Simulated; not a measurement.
**Single-point calculation, with input and output: TaN**

TaN (Pmn2₁, 4 atoms in the cell), computed with DFT PBEsol, scalar-relativistic, plane waves, PAW, no spin polarisation.

The structure derives from an entry of the Crystallography Open Database. It belongs to a series of runs on one base structure; here: mode 5 (180.6 1/cm) frozen in, largest displacement +0.050 A. Figures and captions count atoms from 1; the log counts them from 0 in places.

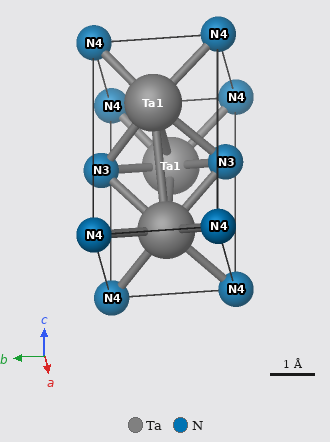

Fig. 1: The input geometry (ball-and-stick view of the cell of the calculation, set on other vectors, seen at an oblique angle; atoms are numbered from 1 in the order of the input). An atom can appear more than once, as a periodic image.

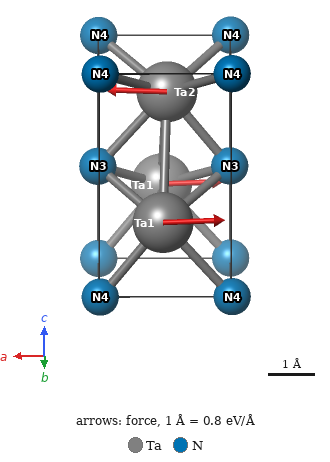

Fig. 2: Forces on the atoms as red arrows (ball-and-stick view of the cell of the calculation, seen at an oblique angle; atoms are numbered from 1 in the order of the input); the smallest are left out. The largest act on Ta1, Ta2 (1.08 eV/Å). The geometry is not a stationary point of this energy.

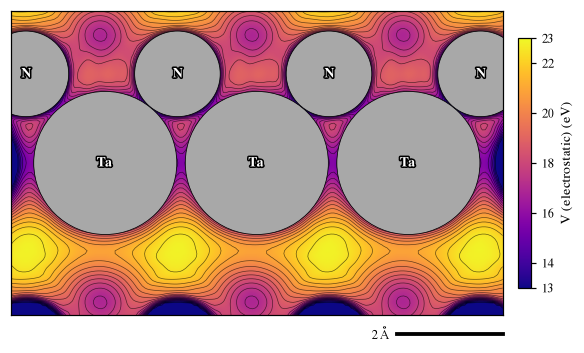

Fig. 3: Electrostatic potential (local pseudopotential plus Hartree) felt by an electron on the (100) plane of the conventional cell. Grey discs, where drawn, cover atomic cores. Outside the cores the potential energy rises away from the atoms and is highest about 1.7 Å from the nearest atoms; outside the discs it spans about 9 eV, and its zero is arbitrary. The plotted fields are those of the smooth pseudo-waves, so they aren't physical inside the PAW spheres.

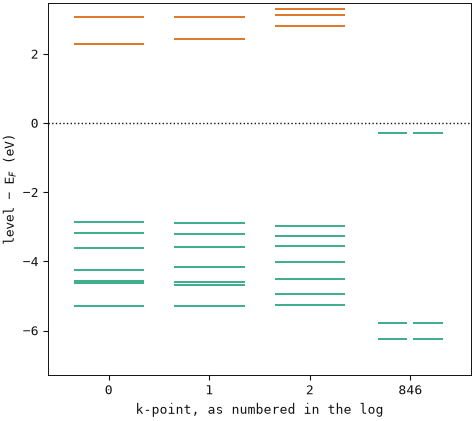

Fig. 4: Kohn–Sham levels near the Fermi level (dotted) at the few k-points that the log prints; levels within 0.02 eV of each other stand side by side. The system is metallic on the full mesh.

The input that produced these results follows, with the program's output.

Input file:
```yaml
crystal:
  lattice:
    - [0.0, 0.0, 2.8707276426]
    - [2.9239890448, 0.0, 0.0]
    - [0.0, 5.0644975863, 0.0]
  atoms:
    - { symbol: Ta, position: [0.5174171869, 0.0, 0.3333333333] }
    - { symbol: Ta, position: [0.4825828131, 0.5, 0.8333333333] }
    - { symbol: "N", position: [0.006368892, 0.5, 0.5] }
    - { symbol: "N", position: [-0.006368892, 0.0, 0.0] }
basis:
  ecutwfc: 420
kpoints:
  mp_grid: { grid: [20, 20, 12] }
hamiltonian:
  xc: pbesol
scf:
  occupations: { method: gaussian, width: 0.15 }
output:
  forces: true
  stress: true
  eigenvalues: true
  write_density: true
  write_potential: true
  elf: true
  volumetric_format: npy
```

Run as:
```bash
dft run input.yaml --threads 2 --pin off --max-ram 5120MiB --backend cpu --events-out ev --progress --plain --runs-dir out
```

Log:
```
Engine: dft, x86_64-unknown-linux-gnu
Pseudopotentials: kind: paw
Pseudopotential: Ta, paw, valence charge 13, recommended cutoff 420 eV (normal), Ta.paw
Pseudopotential: N, paw, valence charge 5, recommended cutoff 420 eV (normal), N.paw
Functional definition: PBEsol
  exchange = pbesol_x
  correlation = pbesol_c
Crystal: 4 atoms, lattice volume = 42.511 Å³
Basis set: ecut = 420 eV, 829 PW (Γ), exchange–correlation on 40×40×72 points (8 copies of the dense FFT grid, shifted against one another)
Bands: 22, of which v1, the nominal top of the filled ones, is band 18 counted from 1 (17 counted from 0)
Symmetry: 4 space group operations
Space group: Pmn21 (ITA 31), of the structure as read, at distance tolerance 3.5e-5 Å
k-points: 847 of 4800 (time reversal used)
Non-local potential: Ta, projectors of the file, l = 0: 3, l = 1: 2, l = 2: 2, l = 3: 1
Non-local potential: N, projectors of the file, l = 0: 2, l = 1: 2, l = 2: 1
PAW form: soft (Blöchl's): semilocal exchange-correlation on the pseudo side does not see the compensation charge
PAW frozen core: Ta, regenerated for the run's functional, and the local potential with it (the file was generated under x = pbe(κ = 0.804, μ = 0.2195149727645171), c = pbe(β = 0.06672455060314922))
PAW frozen core: N, regenerated for the run's functional, and the local potential with it (the file was generated under x = pbe(κ = 0.804, μ = 0.2195149727645171), c = pbe(β = 0.06672455060314922))
PAW one-centre angular grid: Ta, 590 points (default); XC on 64 Gauss nodes
PAW one-centre angular grid: N, 110 points (default); XC on 64 Gauss nodes
Initial density: superposition of atomic densities (neutral atoms: chi_scale 0, normalization atom), corrected by the library's trained network
Initial wavefunctions: pseudopotential atomic-orbital guess
Functional: x = pbesol(κ = 0.804, μ = 0.12345679012345678), c = pbesol(β = 0.046)
SCF iter   1: F=—  HF=-20375.261140 eV  |F-HF|=—  |Δ(HF+E_count)|=         —  Δρ=1.76e-2  dr2=1.27e-1  ethr=1.77e-3  ⟨swp⟩=5.0  Hψ=81307  notcnv=0
preconditioner: auto → Kerker (q_TF=auto, 2.654 Å⁻¹)  [metal: Δε(μ)=0.004 eV  Ē_g=9.818 eV  σ=0.150 eV  W_gap=0.02  n_scr=16 (ndim 8)  ℏωp=25.5 eV  f_vac=0.000  D(μ)=0.15/eV (n_scr^D=0)]
SCF iter   2: F=—  HF=-20375.234120 eV  |F-HF|=—  |Δ(HF+E_count)|=   2.70e-2  Δρ=4.87e-3  dr2=5.12e-3  ethr=3.53e-4  ⟨swp⟩=1.8  Hψ=28304  notcnv=0
SCF iter   3: F=—  HF=-20375.233892 eV  |F-HF|=—  |Δ(HF+E_count)|=   2.28e-4  Δρ=2.47e-3  dr2=1.39e-3  ethr=1.42e-5  ⟨swp⟩=1.8  Hψ=21355  notcnv=0
SCF iter   4: F=—  HF=-20375.233780 eV  |F-HF|=—  |Δ(HF+E_count)|=   1.12e-4  Δρ=3.37e-4  dr2=3.53e-5  ethr=3.87e-6  ⟨swp⟩=2.3  Hψ=24663  notcnv=0
SCF iter   5: F=—  HF=-20375.233842 eV  |F-HF|=—  |Δ(HF+E_count)|=   6.19e-5  Δρ=7.99e-5  dr2=2.35e-6  ethr=9.80e-8  ⟨swp⟩=2.0  Hψ=26045  notcnv=0
SCF iter   6: F=-20375.233841 eV  HF=-20375.233841 eV  |F-HF|=1.24e-8  |Δ(HF+E_count)|=   3.24e-7  Δρ=1.11e-5  dr2=5.59e-8  ethr=2.78e-10  ⟨swp⟩=7.8  Hψ=137389  notcnv=0
the search or the solves at the SCF's close seem to have found levels that the self-consistency loop had missed (the run counts 1). By its estimate they hold under 1e-12 electrons; where the run keeps them, the occupations were computed again with them
SCF 1 converged in 6 iterations: F = -20375.233841 eV  dr2 = 5.59e-8
  greatest PAW one-centre occupation: 1.000 electrons in one spin orbital (limit 2), on the Ta atom at site 1 (counted from 0), in its partial waves of l = 0
SCF converged after 6 iterations
Free energy (F): -20375.233841 eV
Harris-Foulkes:  -20375.233841 eV  (|F-HF|=1.24e-8)
Internal energy: -20375.232310 eV  (E = F + TS)
E sigma→0 (E₀):  -20375.233076 eV
Entropy (-TS):   -0.001531 eV (-0.383 meV/atom)
Fermi energy:    20.373843 eV
--- Per-component energies (eV) ---
  E_band       = -98.286470
  E_kinetic    = 1000.113620
  E_local      = -1191.815681  (includes V_loc(G=0)·N_el)
  E_nonlocal   = 125.464335
  E_hartree    = 401.252280
  E_xc         = -556.511918
  E_vxc        = -564.248885  (∫ρ·V_xc dr)
  E_paw        = -16791.027292  (= ΣΔE_a)
  E_vpaw       = -270.300960  (= ΣTr[D̂ρ^β])
  E_aug_tail   = 0.000396  (compensation charges beyond the density's cutoff)
  E_ewald      = -3363.191540
  E_core_change = 0.483491  (= ΣΔE_core)
  E_smearing   = -0.001531  (= −TS)
  E_closure    = 0.000000  (closes the sum)
  Σ components = -20375.233841   (vs F -20375.233841, Δ=0.00e0)
--- Forces (eV/Å), atoms counted from 1 ---
  atom   1  Ta     0.00000000     0.03877678    -1.08074257
  atom   2  Ta     0.00000000     0.03877678     1.08074257
  atom   3  N      0.00000000    -0.03877631    -0.02925066
  atom   4  N      0.00000000    -0.03877631     0.02925066
  max |Σ_I F_I| component: 9.47e-7 eV/Å
--- Stress (GPa, compression-positive) ---
        0.221373       0.000000       0.000000
        0.000000       0.949623       0.000000
        0.000000       0.000000       0.490588
  P = ⅓ Tr σ = 0.5539 GPa (5.539 kbar)
--- Band table (eV; the first three rows and the last of 847) ---
  k-point 0: bands = ["-47.9549", "-47.8731", "-15.1322", "-14.3047", "-14.2796", "-14.1549", "-14.0391", "-14.0341", "2.5686", "4.9173", "12.0020", "15.0745", "15.7521", "15.8087", "16.1251", "16.7584", "17.1871", "17.5134", "22.6727", "23.4393", "23.9624", "24.0620"]
  k-point 1: bands = ["-47.9536", "-47.8745", "-15.1150", "-14.3022", "-14.2756", "-14.1577", "-14.0592", "-14.0384", "2.6060", "4.8723", "12.0466", "15.0938", "15.6859", "15.7809", "16.1966", "16.7830", "17.1690", "17.4732", "22.8125", "23.4511", "23.8842", "24.0704"]
  k-point 2: bands = ["-47.9495", "-47.8786", "-15.0645", "-14.2947", "-14.2636", "-14.1666", "-14.1170", "-14.0510", "2.7158", "4.7421", "12.1787", "15.1147", "15.4294", "15.8647", "16.3597", "16.8252", "17.1137", "17.3827", "23.1862", "23.4859", "23.6784", "23.8825"]
  k-point 846: bands = ["-47.8213", "-47.8213", "-15.0024", "-15.0024", "-14.9469", "-14.9469", "-14.1798", "-14.1798", "4.5823", "4.5823", "12.9639", "12.9639", "14.1252", "14.1252", "14.5960", "14.5960", "20.0860", "20.0860", "24.6117", "24.6117", "25.8897", "25.8897"]
```

Results in brief:

| quantity | value |
| --- | --- |
| outcome | converged |
| space group (tolerance 0.01 Å) | Pmn2₁ (31) |
| electrons treated | 36 |
| free energy | −20375.2338 eV |
| Fermi energy | 20.374 eV |
| gap on the k-point mesh | none (metallic) |
| pressure | 0.55 GPa |
| largest force (length of the vector) | 1.081 eV/Å |
| hardware | 2 threads of AMD EPYC (Zen 3), 32 GiB of memory available, shared host |
| wall time | 28 s (CPU time 56 s) |
| peak memory | 1 GiB |

Remarks:

Spin–orbit coupling is left out, which matters for Ta.
